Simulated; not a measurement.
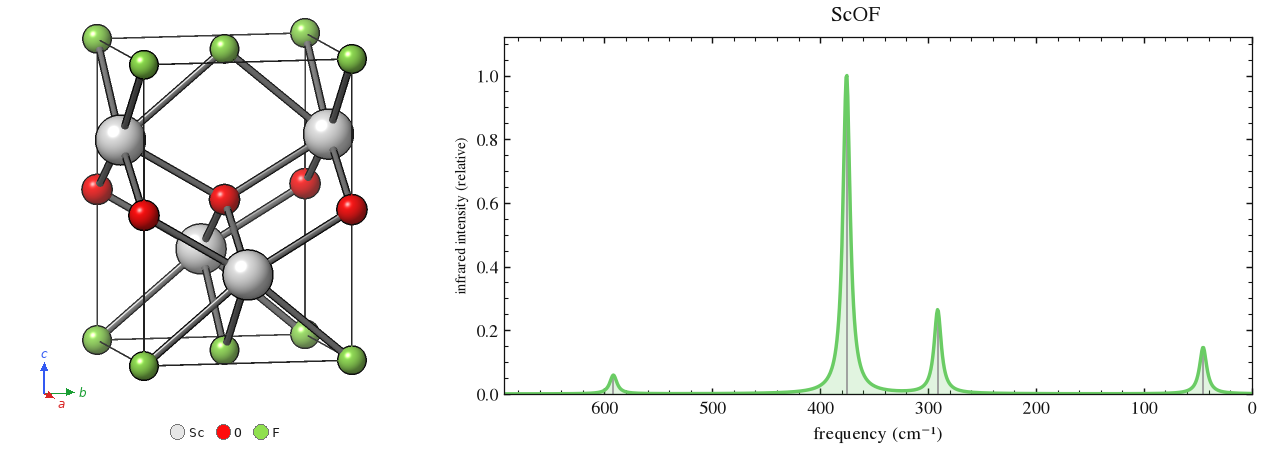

Plotted: infrared spectrum of the zone-centre phonons for ScOF, space group P4/nmm (No. 129). Lines are broadened by Lorentzians of 8 cm⁻¹ full width; the spectrum is scaled to its strongest line. These are zero-field (TO) frequencies; inactive modes don't show. The conventional cell is drawn beside the plot.

Structure:
```
CELL_PARAMETERS angstrom
3.57757 0.00000 0.00000
0.00000 3.57757 0.00000
0.00000 0.00000 5.09461
ATOMIC_POSITIONS crystal
Sc 0.50000 0.00000 0.70723
Sc 0.00000 0.50000 0.29277
O 0.00000 0.00000 0.50000
O 0.50000 0.50000 0.50000
F 0.50000 0.50000 0.00000
F 0.00000 0.00000 0.00000
```

How it was computed, with an electronic-structure code: perturbation theory at the zone centre of a relaxed insulator, optical modes (intensities summed over a level), dielectric tensors and Born charges, a negative frequency is imaginary, spin-unpolarised plane waves. Level: PBEsol.

- periodic directions: 3
- potentials: PAW
- wave cutoff: 420 eV
- k mesh: 6×6×4

### Which are the strongest infrared lines?

The strongest infrared line is at 375.5 cm⁻¹, followed by 291.1 (26 % of it) and 45.1 (15 % of it).

Run time: the PBEsol phonon run behind this needed 68 s of wall time on 4 threads of Arm Neoverse N1, with a peak memory of 0.8 GiB. Command: `dft run input.yaml --threads 4 --pin off --max-ram 5529MiB --backend cpu --events-out ev --progress --plain --runs-dir out`. The host was shared with other jobs. The program was a development build.
